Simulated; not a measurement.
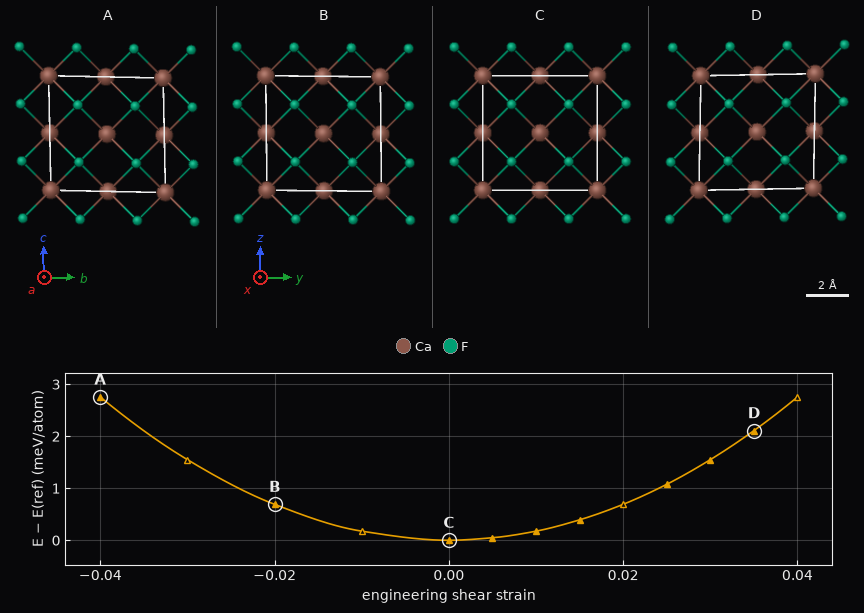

Energy scan for crystalline CaF$_{2}$ (Fm-3m), in which the cell is strained in shear in the yz plane, with the atoms kept at their fractional coordinates. x, y and z are the Cartesian axes of the input. The lettered frames are marked on the plot. Hollow markers are points alike by symmetry, not computed again. Style: ball-and-stick. Shown: the conventional cell (4 times the calculation's cell), along the a axis. Lengths and directions refer to the drawn axes.

The calculation used an electronic-structure code, DFT r2SCAN, scalar-relativistic, plane waves, PAW. (plane-wave cutoff 500 eV; k-point mesh 8 × 8 × 8; occupations gaussian; smearing width 0.05 eV; no spin polarisation). Energies (free energies at the smearing named) are counted from the cell as listed in its source, which wasn't relaxed.

Q: Describe the profile.

A: The lowest computed point lies at the strain 0.00 (0.00 meV/atom). The unrelaxed reference is under a pressure of −1.1 GPa. The distortion takes the space group from Fm-3m to Immm. At the strain −0.04 the cell of the drawing goes b 5.463 → 5.464 Å, c 5.463 → 5.464 Å, α 90.0° → 92.3°.

The computed points:

```tsv
engineering shear strain	E − E(ref) (meV/atom)
−0.040	2.75
−0.030	1.55
−0.020	0.69
−0.010	0.18
0.000	0.00
0.005	0.05
0.010	0.18
0.015	0.39
0.020	0.69
0.025	1.08
0.030	1.55
0.035	2.11
0.040	2.75
```

Points that are alike by symmetry were computed once.

Run times: 9 of the runs behind this (r2SCAN single point; inputs of 3 atoms) took 2.6 to 16 s of wall time each (median 14 s), on one thread of Arm Neoverse V2 or Intel Xeon at 2.5 GHz (Skylake/Cascade Lake). Launch command: `dft run input.yaml --threads 1 --pin off --max-ram 2560MiB --backend cpu --events-out ev --progress --plain --runs-dir out`. The hosts were shared, and the program was a development build.
